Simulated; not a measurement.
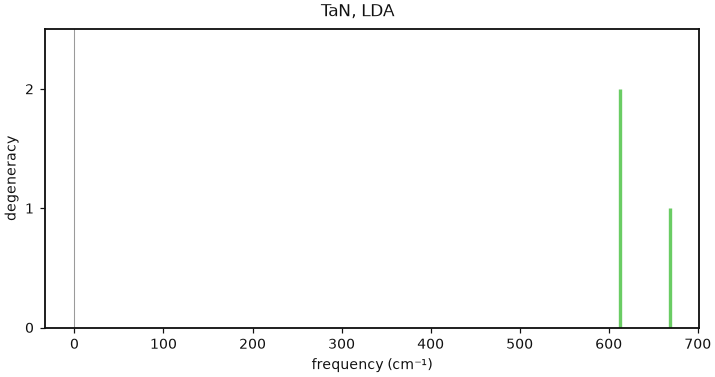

Plotted: zone-centre optical phonon frequencies (the three acoustic modes are left out) for TaN, space group P-6m2 (No. 187).

Structure:
```xyz
2
Lattice="2.8273 0.0000 0.0000 -1.4136 2.4485 0.0000 0.0000 0.0000 2.7875" Properties=species:S:1:pos:R:3 pbc="T T T"
Ta    0.0000    1.6323    1.3937
N     0.0000    0.0000    0.0000
```

Computed with an electronic-structure code: harmonic phonon frequencies at the zone centre with atoms at rest in the given cell, without the long-range term of polar modes, the three translations left out, imaginary frequencies are negative; plane waves with PAW datasets, Γ-centred k mesh. Level: LDA, no spin polarisation.

```json
{"setting": "wave cutoff", "value": "420 eV"}
{"setting": "k mesh", "value": "18×18×14"}
{"setting": "occupations", "value": "Fermi–Dirac"}
{"setting": "smearing width", "value": "0.15 eV"}
{"setting": "pressure", "value": "35 GPa"}
{"setting": "phonon method", "value": "linear response"}
```

This calculation gives: highest mode 668.3 cm⁻¹ and lowest optical mode 612.5 cm⁻¹.

Now the cell is expanded by 6.2 % in volume, to 10.25 Å³/atom, with shape and atoms relaxed (pressure 7 GPa against 35). What happens?

The highest mode falls from 668.3 to 591.3 cm⁻¹ (−12 %) and the lowest optical mode falls from 612.5 to 557.6 cm⁻¹ (−9.0 %). The shift of the highest mode amounts to a Grüneisen parameter of 2.03.

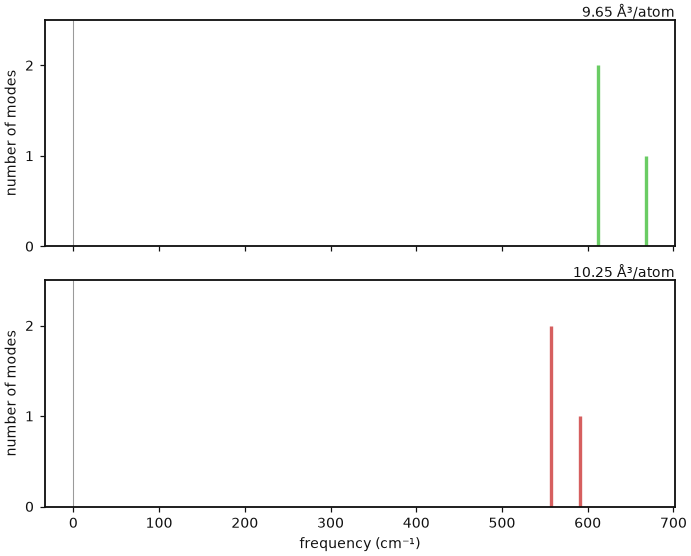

The two results together.

For both, limits of the calculation: metal sensitive to the k mesh.

Run times: two timed runs behind this (LDA phonon) took 2.8 min of wall time each, on one thread of AMD EPYC (Zen 3). Launch command: `dft run input.yaml --threads 1 --pin off --max-ram 3072MiB --backend cpu --events-out ev --progress --plain --runs-dir out`. The hosts were shared, so the times are rough. The program was a development build.
